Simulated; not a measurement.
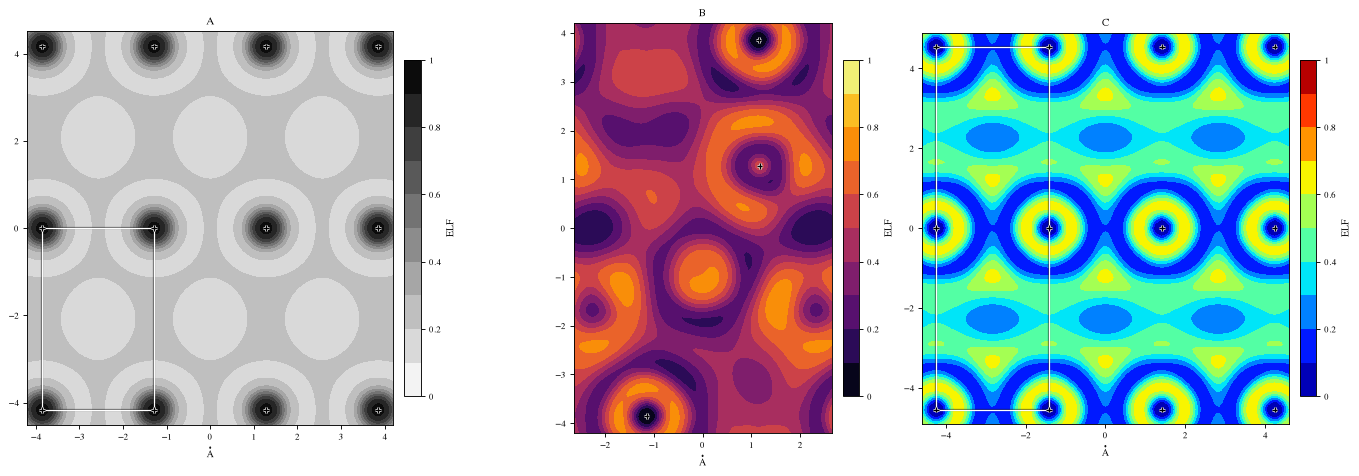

The electron localisation function of 3 systems, each on a plane through atoms (crosses mark nuclei in the plane).

These are results of Kohn-Sham DFT of a periodic cell, PBEsol, built-in PAW, not measurements.

System 1: Cu, the (100) plane of the conventional cell. Space group P6₃/mmc; a cell that goes back to a database of computed crystals (as listed there, or changed since), not necessarily the ambient phase; computed pressure about −7 GPa in this cell.

```
Cu
1.0
     2.56744    0.00000    0.00000
    -1.28372    2.22347    0.00000
     0.00000    0.00000    4.16669
Cu
2
Direct
  0.66667 0.33333 0.75000
  0.33333 0.66667 0.25000
```

System 2: Ti, the (11̄0) plane of the standardised cell. Space group P2/m; a cell that goes back to a database of computed crystals (as listed there, or changed since), not necessarily the ambient phase; computed pressure about −4 GPa in this cell.

System 3: Si$_{2}$W, the (101) plane of the conventional cell. Space group P6₂22; a cell that goes back to a database of computed crystals (as listed there, or changed since), not necessarily the ambient phase.

```
W Si
1.0
     4.58587    0.00000    0.00000
    -2.29293    3.97148    0.00000
     0.00000    0.00000    6.60857
W Si
3 6
Direct
  0.50000 0.00000 0.50000
  0.50000 0.50000 0.83333
  0.00000 0.50000 0.16667
  0.32725 0.16363 0.16667
  0.83637 0.16363 0.83333
  0.16363 0.32725 0.50000
  0.67275 0.83637 0.16667
  0.16363 0.83637 0.83333
  0.83637 0.67275 0.50000
```

Q: Which map belongs to which system?

A: Panel A is system 1, Cu: the plane holds Cu. Cu–Cu (2.57 Å): the ELF is about 0.20 at the midpoint; no shared electron pair shows on this line. Panel B is system 3, Si$_{2}$W: the plane holds W and Si. Si–W (2.58 Å): the ELF peaks at about 0.75 in the valence shell of Si, 0.9 Å from its nucleus, and is about 0.45 at the midpoint. Panel C is system 2, Ti: the plane holds Ti. Ti–Ti (2.83 Å): the ELF is about 0.20 at the midpoint: no shared electron pair shows on this line.

Wall-clock times: PBEsol single point (2 runs, 2 to 9 atoms), 3 to 3.3 s each on 1 to 4 threads; PBEsol relaxation (3 atoms), 8.2 s on 2 threads. They ran on various Arm Neoverse and Intel Xeon processors. Launch command of the longest: `dft run input.yaml --threads 2 --pin off --max-ram 5632MiB --backend cpu --events-out ev --progress --plain --runs-dir out`. The times give a sense of scale, and aren't a controlled comparison. The hosts were shared, and the program was a development build.
